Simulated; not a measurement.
**Band-structure calculation of Hf₂Cu**

System: Hf₂Cu (I4/mmm, 3 atoms in the cell).
Method: DFT, PBEsol, all-electron LAPW, scalar-relativistic, no spin polarisation.

The structure derives from an entry of the Crystallography Open Database. Its volume is 0.96 times that of the source entry. It belongs to a series of runs on one base structure; here: volume scaled by 0.96. Figures and captions count atoms from 1; the log counts them from 0 in places.

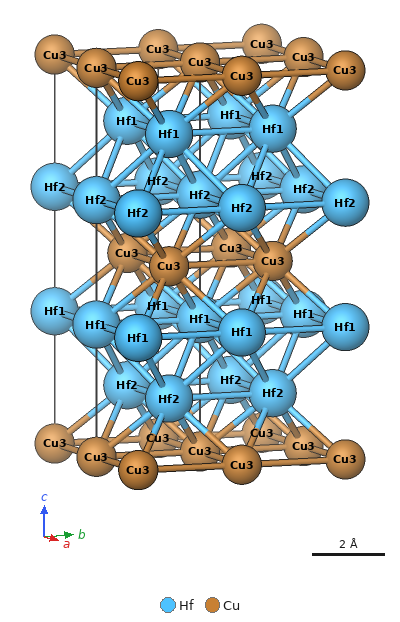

Fig. 1: The input geometry (ball-and-stick view of the cell 2 times as large as that of the calculation, set on its symmetry axes, repeated 2 × 2 × 1, seen slightly off an axis; atoms are numbered from 1 in the order of the input). An atom can appear more than once, as a periodic image.

Key numbers

| quantity | value |
| --- | --- |
| outcome | converged |
| space group (tolerance 0.01 Å) | I4/mmm (139) |
| electrons in bands | 91 |
| free energy | −865252.1936 eV |
| Fermi energy | 20.481 eV |
| pressure | 2.15 GPa |
| electronic character | metal |
| largest force (length of the vector) | 0.864 eV/Å |
| hardware | 1 thread of Intel Xeon (Granite Rapids), 32 GiB of memory available, shared host |
| wall time | 3 min |
| peak memory | 2.1 GiB |

Notes

Spin–orbit coupling is left out, which matters for Hf.

Input
```yaml
crystal:
  lattice:
    - [-1.5633318339, 1.5633318339, 5.4914157774]
    - [1.5633318339, -1.5633318339, 5.4914157774]
    - [1.5633318339, 1.5633318339, -5.4914157774]
  atoms:
    - { symbol: Hf, position: [0.34, 0.34, 0.0] }
    - { symbol: Hf, position: [0.66, 0.66, 0.0] }
    - { symbol: Cu, position: [0.0, 0.0, 0.0] }
kpoints:
  mp_grid: { grid: [16, 16, 16] }
  band_path:
    path:
      - [0.0, 0.0, 0.0]
      - [0.0, 0.0, 0.5]
      - [0.25, 0.25, 0.25]
      - [0.0, 0.5, 0.0]
      - [0.0, 0.0, 0.0]
      - [0.5, 0.5, -0.5]
      - [0.2702615981, 0.7297384019, -0.2702615981]
      - [-0.2702615981, 0.2702615981, 0.2702615981]
      - [0.0, 0.0, 0.0]
    npoints: 5
scf:
  occupations: { method: fermi_dirac, width: 0.03 }
hamiltonian:
  xc: pbesol
  pseudopotentials: { kind: all_electron, lapw: { basis_error: 0.001 } }
output:
  forces: true
  stress: true
  eigenvalues: true
```

Command:
```bash
dft run input.yaml --threads 1 --pin off --max-ram 4096MiB --backend cpu --events-out ev --progress --plain --runs-dir out
```

Output
```
LAPW: plane waves up to 8.165 Å⁻¹, error target 1.0e-3 eV per atom; small_component_spin mean_spin; Cu in spheres of 1.361 Å, 19 of its electrons in bands, Dirac shells []; Hf in spheres of 1.463 Å, 36 of its electrons in bands, Dirac shells [] (how accurate: hamiltonian.pseudopotentials.lapw.basis_error, Limitations)
Engine: dft, x86_64-unknown-linux-gnu
Pseudopotentials: kind: all_electron
Pseudopotential: Hf, LAPW, valence charge 36, lapw/all_electron/scalar/gaussian/Hf, Koelling and Harmon's equation, gaussian nucleus
Pseudopotential: Cu, LAPW, valence charge 19, lapw/all_electron/scalar/gaussian/Cu, Koelling and Harmon's equation, gaussian nucleus
Functional definition: PBEsol
  exchange = pbesol_x
  correlation = pbesol_c
Crystal: 3 atoms, lattice volume = 53.684 Å³
Basis set: ecut = 254.02910145174667 eV, 487 PW (Γ), FFT grids on a1+a3, a2+a3, a3, exchange–correlation at level 2
Bands: 55, of which v1, the nominal top of the filled ones, is band 46 counted from 1 (45 counted from 0)
Symmetry: 16 space group operations
Space group: I4/mmm (ITA 139), of the structure as read, at distance tolerance 3.8e-5 Å
k-points: 349 of 4096
Non-local potential: Hf, projectors of the file, none
Non-local potential: Cu, projectors of the file, none
Initial density: superposition of atomic densities (chi_scale 0.1, normalization cell, long waves kept (reshape's long-wave potential 0.03 eV rms))
Initial wavefunctions: plane waves of lowest kinetic energy (no species holds an atomic orbital)
Functional: x = pbesol(κ = 0.804, μ = 0.12345679012345678), c = pbesol(β = 0.046)
iter 1 solved again at ethr=2.41e-2 eV; its pass at ethr=1.00e-1 eV (dr2=2.19e1 eV) is discarded
SCF iter   1: F=—  HF=-865256.558544 eV  |F-HF|=—  |Δ(HF+E_count)|=         —  Δρ=1.08e-1  dr2=2.19e1  ethr=2.41e-2  ⟨swp⟩=2.0  Hψ=117016  notcnv=0
preconditioner: auto → Kerker (q_TF=auto, 2.979 Å⁻¹)  [metal: Δε(μ)=0.001 eV  Ē_g=16.275 eV  σ=0.030 eV  W_gap=0.01  n_scr=24 (ndim 8)  ℏωp=38.9 eV  f_vac=0.000  D(μ)=4.73/eV (n_scr^D=50)]
SCF iter   2: F=—  HF=-865290.490645 eV  |F-HF|=—  |Δ(HF+E_count)|=    3.39e1  Δρ=8.20e-2  dr2=9.43e0  ethr=2.41e-2  ⟨swp⟩=2.2  Hψ=56934  notcnv=0
SCF iter   3: F=—  HF=-865262.358157 eV  |F-HF|=—  |Δ(HF+E_count)|=    2.81e1  Δρ=5.35e-2  dr2=3.11e0  ethr=1.04e-2  ⟨swp⟩=2.0  Hψ=56890  notcnv=0
SCF iter   4: F=—  HF=-865252.605414 eV  |F-HF|=—  |Δ(HF+E_count)|=    9.75e0  Δρ=1.99e-2  dr2=8.63e-1  ethr=3.42e-3  ⟨swp⟩=3.0  Hψ=58681  notcnv=0
SCF iter   5: F=—  HF=-865252.368472 eV  |F-HF|=—  |Δ(HF+E_count)|=         —  Δρ=1.26e-2  dr2=1.45e-1  ethr=9.49e-4  ⟨swp⟩=2.0  Hψ=60157  notcnv=0
the basis was enlarged: its passes take 830.8 KiB over the memory plan, 1 of 1 planned eigensolver slots
SCF iter   6: F=—  HF=-865252.248113 eV  |F-HF|=—  |Δ(HF+E_count)|=   1.20e-1  Δρ=6.94e-3  dr2=4.41e-2  ethr=1.60e-4  ⟨swp⟩=2.0  Hψ=58831  notcnv=0
SCF iter   7: F=—  HF=-865252.196998 eV  |F-HF|=—  |Δ(HF+E_count)|=   5.11e-2  Δρ=2.62e-3  dr2=1.41e-2  ethr=4.84e-5  ⟨swp⟩=2.1  Hψ=58289  notcnv=0
iter 8 solved again at ethr=1.45e-6 eV; its pass at ethr=1.55e-5 eV (dr2=1.32e-3 eV) is discarded
SCF iter   8: F=—  HF=-865252.193851 eV  |F-HF|=—  |Δ(HF+E_count)|=   3.15e-3  Δρ=1.11e-3  dr2=1.32e-3  ethr=1.45e-6  ⟨swp⟩=2.0  Hψ=96144  notcnv=0
SCF iter   9: F=—  HF=-865252.194557 eV  |F-HF|=—  |Δ(HF+E_count)|=   7.06e-4  Δρ=1.12e-3  dr2=1.49e-3  ethr=1.45e-6  ⟨swp⟩=2.0  Hψ=57148  notcnv=0  recentre
SCF iter  10: F=—  HF=-865252.194053 eV  |F-HF|=—  |Δ(HF+E_count)|=   5.04e-4  Δρ=7.44e-4  dr2=7.70e-4  ethr=1.45e-6  ⟨swp⟩=2.0  Hψ=57152  notcnv=0
SCF iter  11: F=—  HF=-865252.193648 eV  |F-HF|=—  |Δ(HF+E_count)|=   4.05e-4  Δρ=2.05e-4  dr2=7.63e-5  ethr=8.46e-7  ⟨swp⟩=2.0  Hψ=55756  notcnv=0
SCF iter  12: F=—  HF=-865252.193626 eV  |F-HF|=—  |Δ(HF+E_count)|=   2.27e-5  Δρ=5.53e-5  dr2=6.15e-6  ethr=8.38e-8  ⟨swp⟩=2.0  Hψ=57151  notcnv=0
SCF iter  13: F=—  HF=-865252.193625 eV  |F-HF|=—  |Δ(HF+E_count)|=   1.04e-6  Δρ=2.37e-5  dr2=8.16e-7  ethr=6.76e-9  ⟨swp⟩=2.0  Hψ=57151  notcnv=0
SCF iter  14: F=—  HF=-865252.193624 eV  |F-HF|=—  |Δ(HF+E_count)|=   2.22e-7  Δρ=6.29e-6  dr2=2.42e-8  ethr=8.97e-10  ⟨swp⟩=2.0  Hψ=57150  notcnv=0
SCF iter  15: F=-865252.193624 eV  HF=-865252.193624 eV  |F-HF|=3.10e-8  |Δ(HF+E_count)|=   1.28e-8  Δρ=2.79e-6  dr2=5.88e-9  ethr=2.66e-11  ⟨swp⟩=2.0  Hψ=57150  notcnv=0
SCF 1 converged in 15 iterations: F = -865252.193624 eV  dr2 = 5.88e-9
```

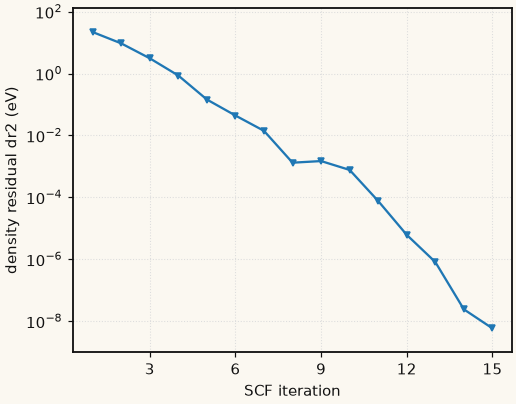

Fig. 2: Convergence of the self-consistent field: density residual dr2 against the SCF iteration. The residual falls almost steadily, with no more than small rises.

```
NSCF: frozen V_eff on 41 k-points
SCF converged after 15 iterations
Free energy (F): -865252.193624 eV
Harris-Foulkes:  -865252.193624 eV  (|F-HF|=3.10e-8)
Internal energy: -865252.189344 eV  (E = F + TS)
E sigma→0 (E₀):  -865252.191484 eV
Entropy (-TS):   -0.004281 eV (-1.427 meV/atom)
Fermi energy:    20.481116 eV
--- Per-component energies (eV) ---
  E_band       = -3798.855306
  E_kinetic    = 958374.171521
  E_xc         = -18385.538226
  E_electrostatic = -1805240.822639  (all electrons and nuclei)
  E_smearing   = -0.004281  (= −TS)
  E_closure    = 0.000000  (closes the sum)
  E_atoms      = -865231.635610  (free atoms, spherical and without spin; not in F)
  Σ components = -865252.193624   (vs F -865252.193624, Δ=0.00e0)
  Basis errors (estimates in eV, not in F): energy 2.4e-4 per atom: plane waves 2.1e-4 (1.1e-4 summed), levels above the bands 1.6e-124, relativity 3.2e-8, radial functions 2.9e-5, core shells 1.3e-6; eigenvalues (radial functions only) 1.3e-6; not estimated: angular momenta, meshes, grids; target (lapw.basis_error) 1.0e-3; muffin-tin radii Cu 1.361 Å, Hf 1.463 Å
--- Forces (eV/Å), atoms counted from 1 ---
  atom   1  Hf    -0.00000000    -0.00000000     0.86380752
  atom   2  Hf     0.00000000    -0.00000000    -0.86380752
  atom   3  Cu     0.00000000    -0.00000000     0.00000000
  max |Σ_I F_I| component: 2.22e-16 eV/Å
--- Stress (GPa, compression-positive) ---
        2.009365       0.000000      -0.000000
        0.000000       2.009365       0.000000
       -0.000000       0.000000       2.440426
  P = ⅓ Tr σ = 2.1531 GPa (21.531 kbar)
--- Band table (eV; the first three rows and the last of 349) ---
  k-point 0: bands = ["-180.4849", "-180.4849", "-180.4782", "-180.4782", "-180.4749", "-180.4749", "-180.4710", "-180.4710", "-180.4710", "-180.4710", "-92.3942", "-49.9292", "-49.9292", "-49.8631", "-41.2603", "-41.1627", "-10.2851", "-9.8286", "-9.8286", "-9.6084", "-9.5281", "-9.5281", "8.7822", "8.8019", "8.8019", "8.8031", "8.8173", "8.8226", "8.8264", "8.8264", "8.8454", "8.8531", "8.8531", "8.8694", "8.8694", "8.8759", "12.3473", "16.4110", "16.4918", "16.5027", "17.2148", "17.2148", "17.3789", "18.4371", "19.4889", "21.2092", "22.7913", "22.7913", "23.6777", "23.8489", "24.0128", "24.0128", "24.7531", "26.5073", "33.2003"]
  k-point 1: bands = ["-180.4849", "-180.4849", "-180.4782", "-180.4782", "-180.4749", "-180.4749", "-180.4710", "-180.4710", "-180.4710", "-180.4710", "-92.3941", "-49.9293", "-49.9293", "-49.8631", "-41.2567", "-41.1626", "-10.2788", "-9.8601", "-9.8492", "-9.5868", "-9.5538", "-9.5419", "8.7844", "8.7992", "8.8027", "8.8041", "8.8201", "8.8221", "8.8253", "8.8259", "8.8467", "8.8520", "8.8529", "8.8672", "8.8678", "8.8754", "12.5204", "16.4647", "16.5166", "16.6120", "17.1816", "17.2680", "17.3531", "18.5634", "19.4169", "21.2109", "22.4046", "22.7042", "22.9566", "24.0163", "24.1045", "24.3299", "25.3938", "26.3341", "32.2189"]
  k-point 2: bands = ["-180.4849", "-180.4849", "-180.4782", "-180.4782", "-180.4749", "-180.4749", "-180.4710", "-180.4710", "-180.4710", "-180.4710", "-92.3941", "-49.9298", "-49.9298", "-49.8630", "-41.2462", "-41.1624", "-10.2628", "-9.9223", "-9.9075", "-9.6235", "-9.5811", "-9.5526", "8.7907", "8.7966", "8.8043", "8.8053", "8.8201", "8.8226", "8.8246", "8.8258", "8.8498", "8.8506", "8.8525", "8.8613", "8.8637", "8.8733", "13.0194", "16.5911", "16.6106", "16.8049", "17.1071", "17.2718", "17.5291", "18.8910", "19.2104", "21.1855", "21.9010", "22.3251", "22.5065", "23.5761", "24.0630", "24.7383", "26.2494", "26.6160", "30.6777"]
  k-point 348: bands = ["-180.4849", "-180.4849", "-180.4782", "-180.4782", "-180.4749", "-180.4749", "-180.4710", "-180.4710", "-180.4710", "-180.4710", "-92.3942", "-49.9292", "-49.9292", "-49.8631", "-41.2576", "-41.1655", "-10.2003", "-9.8339", "-9.8339", "-9.7024", "-9.5223", "-9.5223", "8.7776", "8.8033", "8.8033", "8.8055", "8.8145", "8.8262", "8.8262", "8.8282", "8.8482", "8.8482", "8.8510", "8.8733", "8.8737", "8.8737", "13.8365", "14.2424", "16.1923", "16.3283", "17.2185", "17.2185", "17.3837", "18.8337", "19.4009", "21.0117", "21.9393", "21.9393", "24.3174", "24.7001", "26.0435", "26.2042", "26.2042", "26.5546", "28.8606"]
```

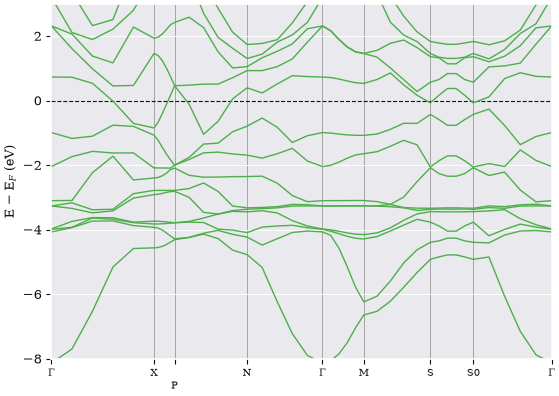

Fig. 3: Band structure along Γ–X–P–N–Γ–M–S–S0–Γ, with energies from the Fermi level. Bands cross the Fermi level: a metal at this level of theory.

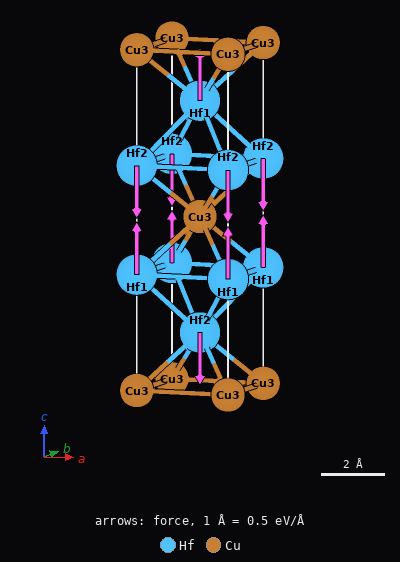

Fig. 4: Forces on the atoms as pink arrows (ball-and-stick view of the cell 2 times as large as that of the calculation, set on its symmetry axes, seen slightly off an axis; atoms are numbered from 1 in the order of the input). The largest act on Hf1, Hf2 (0.86 eV/Å). The geometry is not a stationary point of this energy.
